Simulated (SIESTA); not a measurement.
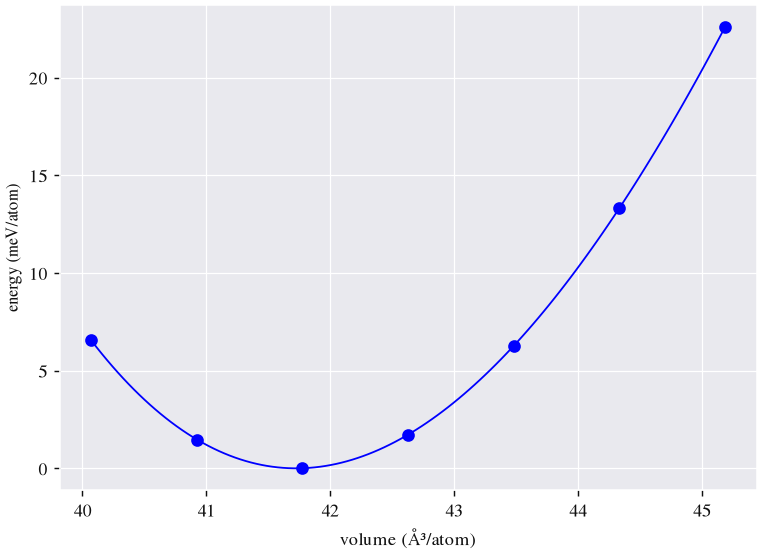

Plotted: energy against volume for I, space group Cmce (No. 64).

Cell as given: a = 4.353 Å, b = 4.353 Å, c = 9.793 Å, α = 90.00°, β = 90.00°, γ = 66.76°; 4 atoms.

Calculation (SIESTA 5.4.2): DFT in numerical atomic orbitals with pseudopotentials, no spin polarisation; energies at scaled volumes of the given cell, shape and fractions fixed, counted from the fit's minimum, third-order Birch-Murnaghan fit. Level: LDA.

- k mesh: 7×7×3
- occupations: Fermi–Dirac
- smearing width: 0.05 eV
- potentials: PseudoDojo 0.4 standard, converted to PSML, two zetas on semicore shells
- program settings: basis DZP, mesh cutoff 500 Ry

Q: Give the fitted equation-of-state parameters.

A: A third-order Birch–Murnaghan fit gives V0 = 41.73 Å³/atom, B0 = 29.5 GPa and B′ = 4.9.

Note: mulliken charges mean little with such far-reaching orbitals; the atomic fractions, and in a volume scan the shape, are frozen while scaling, which makes layered, chain and framework solids too stiff.

The computed values:

| volume (Å³/atom) | energy (meV/atom) |
| --- | --- |
| 40.07 | 6.55 |
| 40.93 | 1.48 |
| 41.78 | 0.01 |
| 42.63 | 1.73 |
| 43.48 | 6.27 |
| 44.34 | 13.32 |
| 45.19 | 22.58 |

A run of the LDA equation of state behind this (4 atoms in its input) took 5.3 min (wall time) on one thread of Intel Xeon at 2.5 GHz (Skylake/Cascade Lake). The host was shared with other jobs, which can slow a run.
